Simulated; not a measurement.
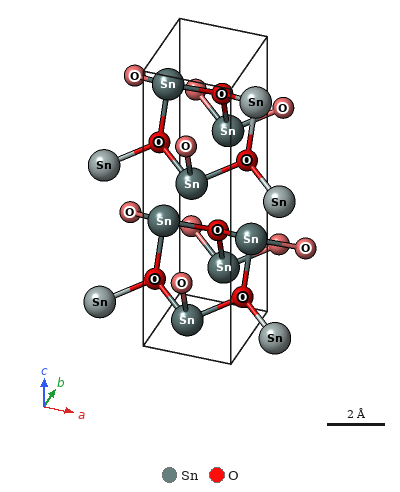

The structure as given in the input (ball-and-stick view of the cell of the calculation, set on other vectors, seen at an oblique angle; neighbours outside the cell are drawn fainter). An atom can appear more than once, as a periodic image.

**Run report: SnO, single-point calculation**

SnO (P2₁, 8 atoms in the cell), computed with DFT PBEsol, scalar-relativistic, plane waves, PAW, no spin polarisation.

The structure derives from a Materials Project entry. It belongs to a series of runs on one base structure; here: the crystal above the cut slid by 0.1 of the vector 0 a1 + 1 a2 (3.316 Å).

Output
```
Engine: dft, x86_64-unknown-linux-gnu
Pseudopotentials: kind: paw
Pseudopotential: Sn, paw, valence charge 14, recommended cutoff 420 eV (normal), Sn.paw
Pseudopotential: O, paw, valence charge 6, recommended cutoff 420 eV (normal), O.paw
Functional definition: PBEsol
  exchange = pbesol_x
  correlation = pbesol_c
Crystal: 8 atoms, lattice volume = 147.321 Å³
Basis set: ecut = 420 eV, 2907 PW (Γ), exchange–correlation on 54×48×160 points (8 copies of the dense FFT grid, shifted against one another)
Bands: 48, of which v1, the nominal top of the filled ones, is band 40 counted from 1 (39 counted from 0)
Symmetry: 2 space group operations
Space group: P21 (ITA 4), of the structure as read, at distance tolerance 5.3e-5 Å
k-points: 52 of 168 (time reversal used)
Non-local potential: Sn, projectors of the file, l = 0: 2, l = 1: 2, l = 2: 2, l = 3: 2
Non-local potential: O, projectors of the file, l = 0: 2, l = 1: 2, l = 2: 1
PAW form: soft (Blöchl's): semilocal exchange-correlation on the pseudo side does not see the compensation charge
PAW frozen core: Sn, regenerated for the run's functional, and the local potential with it (the file was generated under x = pbe(κ = 0.804, μ = 0.2195149727645171), c = pbe(β = 0.06672455060314922))
PAW frozen core: O, regenerated for the run's functional, and the local potential with it (the file was generated under x = pbe(κ = 0.804, μ = 0.2195149727645171), c = pbe(β = 0.06672455060314922))
PAW one-centre angular grid: Sn, 590 points (default); XC on 64 Gauss nodes
PAW one-centre angular grid: O, 110 points (default); XC on 64 Gauss nodes
Initial density: superposition of atomic densities (neutral atoms: chi_scale 0, normalization atom), corrected by the library's trained network
Initial wavefunctions: pseudopotential atomic-orbital guess
Functional: x = pbesol(κ = 0.804, μ = 0.12345679012345678), c = pbesol(β = 0.046)
SCF iter   1: F=—  HF=-26042.149339 eV  |F-HF|=—  |Δ(HF+E_count)|=         —  Δρ=1.49e-2  dr2=3.16e-1  ethr=1.77e-3  ⟨swp⟩=6.5  Hψ=9886  notcnv=0  defer=3
preconditioner: auto → Resta (q_TF=auto, 2.464 Å⁻¹)  ε∞=3.4  [insulator: Δε(μ)=1.124 eV  Ē_g=17.727 eV  σ=0.050 eV  W_gap=1.00  n_scr=32 (ndim 8)  ℏωp=27.4 eV  f_vac=0.000  D(μ)=0.00/eV (n_scr^D=0)  ε∞_Penn≈3.4]
SCF iter   2: F=—  HF=-26042.087887 eV  |F-HF|=—  |Δ(HF+E_count)|=   6.15e-2  Δρ=3.76e-3  dr2=2.48e-2  ethr=3.95e-4  ⟨swp⟩=2.1  Hψ=3537  notcnv=0  defer=182
SCF iter   3: F=—  HF=-26042.083655 eV  |F-HF|=—  |Δ(HF+E_count)|=   4.23e-3  Δρ=8.98e-4  dr2=7.56e-4  ethr=3.11e-5  ⟨swp⟩=2.0  Hψ=3139  notcnv=0  defer=182
SCF iter   4: F=—  HF=-26042.083582 eV  |F-HF|=—  |Δ(HF+E_count)|=   7.38e-5  Δρ=1.17e-4  dr2=1.22e-5  ethr=9.44e-7  ⟨swp⟩=2.0  Hψ=3328  notcnv=0  defer=182
SCF iter   5: F=—  HF=-26042.083635 eV  |F-HF|=—  |Δ(HF+E_count)|=   5.34e-5  Δρ=3.57e-5  dr2=1.82e-6  ethr=1.52e-8  ⟨swp⟩=2.0  Hψ=4394  notcnv=0  defer=182
SCF iter   6: F=—  HF=-26042.083636 eV  |F-HF|=—  |Δ(HF+E_count)|=   7.55e-7  Δρ=9.01e-6  dr2=1.16e-7  ethr=2.27e-9  ⟨swp⟩=2.0  Hψ=2985  notcnv=0  defer=182
SCF iter   7: F=-26042.083636 eV  HF=-26042.083636 eV  |F-HF|=1.27e-9  |Δ(HF+E_count)|=   4.18e-8  Δρ=1.38e-6  dr2=2.73e-9  ethr=1.25e-10  ⟨swp⟩=14.9  Hψ=17889  notcnv=0
SCF 1 converged in 7 iterations: F = -26042.083636 eV  dr2 = 2.73e-9
  greatest PAW one-centre occupation: 0.993 electrons in one spin orbital (limit 2), on the Sn atom at site 2 (counted from 0), in its partial waves of l = 2
```

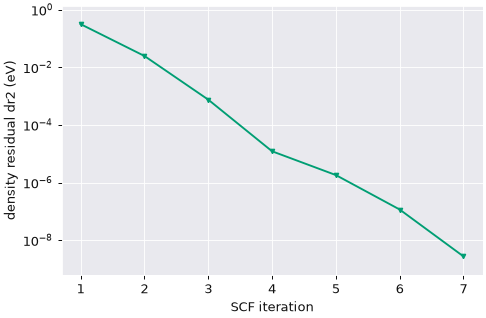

Convergence of the self-consistent field: density residual dr2 against the SCF iteration. The residual falls at every step.

```
SCF converged after 7 iterations
Free energy (F): -26042.083636 eV
Harris-Foulkes:  -26042.083636 eV  (|F-HF|=1.27e-9)
Internal energy: -26042.083636 eV  (E = F + TS)
E sigma→0 (E₀):  -26042.083636 eV
Fermi energy:    8.933639 eV
--- Per-component energies (eV) ---
  E_band       = -434.545498
  E_kinetic    = 1444.327812
  E_local      = -5642.904063  (includes V_loc(G=0)·N_el)
  E_nonlocal   = 72.309956
  E_hartree    = 3005.262380
  E_xc         = -1807.896871
  E_vxc        = -760.513911  (∫ρ·V_xc dr)
  E_paw        = -16867.978727  (= ΣΔE_a)
  E_vpaw       = -1558.300066  (= ΣTr[D̂ρ^β])
  E_aug_tail   = 0.009644  (compensation charges beyond the density's cutoff)
  E_ewald      = -6246.494277
  E_core_change = 1.280511  (= ΣΔE_core)
  E_smearing   = -0.000000  (= −TS)
  E_closure    = -0.000000  (closes the sum)
  Σ components = -26042.083636   (vs F -26042.083636, Δ=0.00e0)
--- Forces (eV/Å), atoms counted from 1 ---
  atom   1  Sn    -0.03055463    -0.00627870     0.00232494
  atom   2  Sn     0.00451548     0.00236658    -0.00197726
  atom   3  Sn     0.03055463     0.00627870     0.00232494
  atom   4  Sn    -0.00451548    -0.00236658    -0.00197726
  atom   5  O      0.00163978    -0.01342658    -0.00235094
  atom   6  O      0.01342149    -0.00613700     0.00198086
  atom   7  O     -0.00163978     0.01342658    -0.00235094
  atom   8  O     -0.01342149     0.00613700     0.00198086
  max |Σ_I F_I| component: 4.48e-5 eV/Å
--- Stress (GPa, compression-positive) ---
        0.013184       0.061617      -0.000000
        0.061616       0.040332       0.000000
       -0.000000       0.000000       0.008875
  P = ⅓ Tr σ = 0.0208 GPa (0.208 kbar)
--- Band table (eV; the first three rows and the last of 52) ---
  k-point 0: bands = ["-12.9244", "-12.9143", "-12.5696", "-12.5642", "-12.4749", "-12.4669", "-12.4297", "-12.4263", "-12.4049", "-12.4014", "-12.3891", "-12.3831", "-12.3482", "-12.3419", "-12.3331", "-12.3316", "-12.3030", "-12.2911", "-12.2856", "-12.2803", "-10.7592", "-10.7430", "-8.7509", "-8.7224", "0.0523", "0.7601", "2.1910", "3.7961", "3.9042", "4.0167", "4.2104", "4.2416", "4.2703", "4.4988", "5.5531", "5.5786", "6.0674", "6.4447", "6.7255", "8.3159", "11.5245", "11.5561", "11.6073", "12.7458", "13.4229", "13.8038", "14.5763", "14.5767"]
  k-point 1: bands = ["-12.9219", "-12.9169", "-12.5683", "-12.5655", "-12.4730", "-12.4690", "-12.4290", "-12.4272", "-12.4040", "-12.4022", "-12.3875", "-12.3845", "-12.3453", "-12.3400", "-12.3378", "-12.3343", "-12.2976", "-12.2899", "-12.2873", "-12.2825", "-10.7552", "-10.7471", "-8.7437", "-8.7294", "0.1765", "0.5050", "2.6322", "3.4322", "3.8514", "3.8847", "4.2183", "4.2349", "4.4428", "4.4965", "5.5597", "5.5727", "6.0737", "6.1657", "7.3555", "8.0553", "11.1484", "11.3014", "12.2325", "12.9083", "13.3371", "14.1456", "14.1532", "14.4782"]
  k-point 2: bands = ["-12.9163", "-12.9088", "-12.5558", "-12.5537", "-12.4774", "-12.4753", "-12.4644", "-12.4581", "-12.4108", "-12.4101", "-12.3866", "-12.3816", "-12.3513", "-12.3424", "-12.3398", "-12.3253", "-12.3172", "-12.3077", "-12.2998", "-12.2854", "-10.5894", "-10.5737", "-8.7344", "-8.7066", "0.0848", "0.7337", "2.2669", "3.4994", "3.6301", "4.0018", "4.0441", "4.0726", "4.1540", "4.6351", "5.6728", "5.7559", "6.0274", "6.5949", "6.7457", "8.2943", "11.7302", "11.8363", "11.8662", "12.6726", "13.3279", "13.6982", "14.3512", "14.5334"]
  k-point 51: bands = ["-12.9283", "-12.9254", "-12.9227", "-12.9198", "-12.4503", "-12.4492", "-12.4461", "-12.4451", "-12.3582", "-12.3542", "-12.3522", "-12.3510", "-12.3501", "-12.3492", "-12.3481", "-12.3444", "-12.2681", "-12.2663", "-12.2658", "-12.2639", "-9.0189", "-9.0178", "-9.0156", "-9.0152", "0.8756", "0.8927", "0.9085", "0.9213", "3.7480", "3.8270", "3.9035", "3.9800", "4.6278", "4.7295", "4.7426", "4.8460", "7.2029", "7.3065", "7.5629", "7.6836", "10.3074", "10.3749", "10.7179", "10.8701", "12.5060", "12.7235", "12.8938", "13.1135"]
```

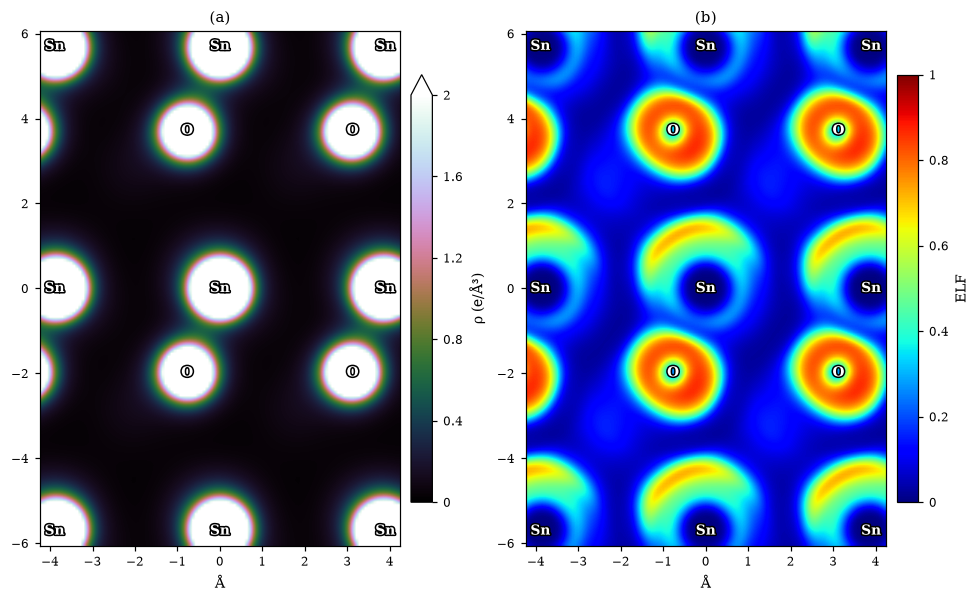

(a) valence electron density; (b) ELF on the (100) plane of the conventional cell. Atoms in the plane: Sn and O. Sn–O (2.13 Å): the density is about 0.57 e/Å³ at the midpoint; the ELF is about 0.25 at the midpoint. Away from the nuclei the density in this plane falls to 0.03 e/Å³ at its lowest. The fields are those of the smooth PAW valence density.

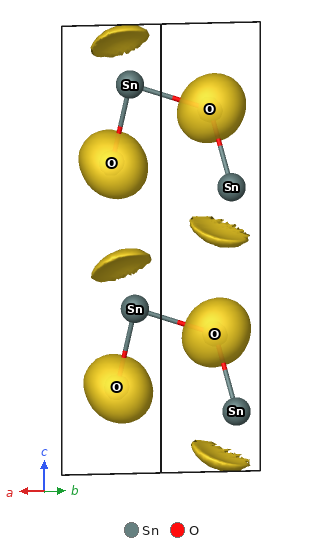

Isosurface of the electron localisation function at 0.65 (yellow), seen along [110]. Core shells and regions of very low density are left out. Sticks mark near contacts. The outline is the cell set on symmetry axes. Profiles from the grid: Sn–O (2.13 Å): the ELF is about 0.25 at the midpoint.

The run was set up as follows.

Input file
```yaml
crystal:
  lattice:
    - [0.0, 0.0, -3.8941645687]
    - [-3.3156086772, 0.0, 0.0]
    - [-0.3315608677, 11.4100010796, 0.0]
  atoms:
    - { symbol: Sn, position: [0.4738257379, -0.0866894061, 0.8668940608] }
    - { symbol: Sn, position: [0.4738257379, -0.0366894061, 0.3668940608] }
    - { symbol: Sn, position: [0.9738257379, 0.4866894061, 0.1331059392] }
    - { symbol: Sn, position: [0.9738257379, 0.4366894061, 0.6331059392] }
    - { symbol: O, position: [0.2761732621, -0.0192678315, 0.1926783149] }
    - { symbol: O, position: [0.2761732621, -0.0692678315, 0.6926783149] }
    - { symbol: O, position: [0.7761732621, 0.4192678315, 0.8073216851] }
    - { symbol: O, position: [0.7761732621, 0.4692678315, 0.3073216851] }
basis:
  ecutwfc: 420
kpoints:
  mp_grid: { grid: [7, 8, 3] }
hamiltonian:
  xc: pbesol
scf:
  occupations: { method: gaussian, width: 0.05 }
output:
  forces: true
  stress: true
  eigenvalues: true
  write_density: true
  write_potential: true
  elf: true
  volumetric_format: npy
```

Launch command:
```bash
dft run input.yaml --threads 2 --pin off --max-ram 5120MiB --backend cpu --events-out ev --progress --plain --runs-dir out
```

Key numbers

- outcome: converged
- space group (tolerance 0.01 Å): P2₁ (4)
- electrons treated: 80
- free energy: −26042.0836 eV
- Fermi energy: 8.934 eV
- gap on the k-point mesh: 1.24 eV
- pressure: 0.02 GPa
- largest force (length of the vector): 0.031 eV/Å
- hardware: 2 threads of Intel Xeon @ 2.50GHz (Skylake/Cascade Lake), 189 GiB of memory available, shared host
- wall time: 35 s (CPU time 68 s)
- peak memory: 0.57 GiB
